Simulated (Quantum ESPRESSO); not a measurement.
Input file:

```
&CONTROL
  calculation = 'scf'
  prefix = 'pwscf'
  outdir = './tmp'
  pseudo_dir = './pseudo'
  tprnfor = .true.
  tstress = .true.
  disk_io = 'low'
/
&SYSTEM
  ibrav = 0
  nat = 4
  ntyp = 2
  ecutwfc = 55
  ecutrho = 440
  nbnd = 26
  occupations = 'smearing'
  smearing = 'fd'
  degauss = 0.00367493
/
&ELECTRONS
  conv_thr = 8d-10
  electron_maxstep = 120
  mixing_beta = 0.5
/
ATOMIC_SPECIES
In   114.8180 In.pbe-dn-rrkjus_psl.0.2.2.UPF
P     30.9738 P.pbe-n-rrkjus_psl.1.0.0.UPF
CELL_PARAMETERS angstrom
   4.1681106533    0.0000000000    0.0000000000
  -2.0840553266    3.6096897115    0.0000000000
   0.0000000000    0.0000000000    6.8399900700
ATOMIC_POSITIONS crystal
In     0.3333333333    0.6666666667    0.0001962500
In     0.6666666667    0.3333333333    0.5001962500
P      0.3333333333    0.6666666667    0.3748047500
P      0.6666666667    0.3333333333    0.8748047500
K_POINTS automatic
7 7 4 0 0 0
```

Launched as:

```sh
OMP_NUM_THREADS=1 pw.x -in pw.in > pw.out
OMP_NUM_THREADS=1 pp.x -in pp_density.in > pp_density.out
OMP_NUM_THREADS=1 pp.x -in pp_potential.in > pp_potential.out
```

Below, planes, directions and counts refer to the conventional cell (a = 4.17 Å, b = 4.17 Å, c = 6.84 Å, α = 90.00°, β = 90.00°, γ = 120.00°).

Space group P6₃mc; a cell that goes back to a database of computed crystals (as listed there, or changed since), not necessarily the ambient phase.

Level of theory: Quantum ESPRESSO, Kohn-Sham DFT of a periodic cell, PBE, SSSP 1.3 efficiency PBE.

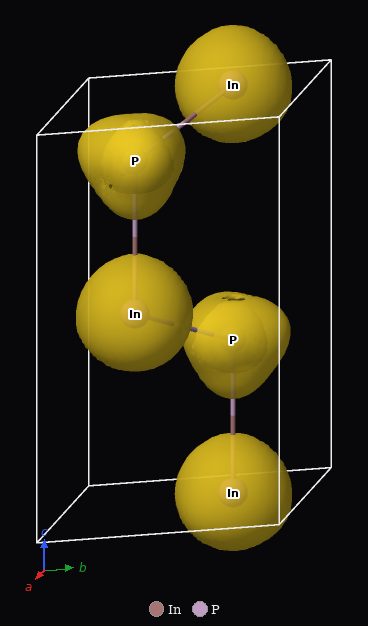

InP. Isosurface of the valence charge density (pseudo) at 0.6 e/Å³ (yellow), seen slightly off an axis. Sticks mark near contacts.

In a pseudopotential calculation such maps are meaningful between the atoms, not at the nuclei.

What does this surface tell about the bonding?

Answer. At this value the density breaks into separate islands; it holds about 60 % of the electrons treated as valence. It bridges none of the near contacts. It is pinched off along the shortest In–P (2.55 Å) contacts. On the grid the lowest density along these lines, outside the cores, is 0.44 e/Å³ (In–P, 2.55 Å).

Does the calculation give a band gap?

Answer. It is gapped, with a Kohn–Sham gap of 0.66 eV at the computed k-points (the band edges may lie off the mesh, which would make the gap smaller).

Timing: the PBE single point behind this (4 atoms in its input) took 74 s of wall time on one thread of Arm Neoverse V2. The host was shared with other jobs, which can slow a run. Quantum ESPRESSO was version 7.5.
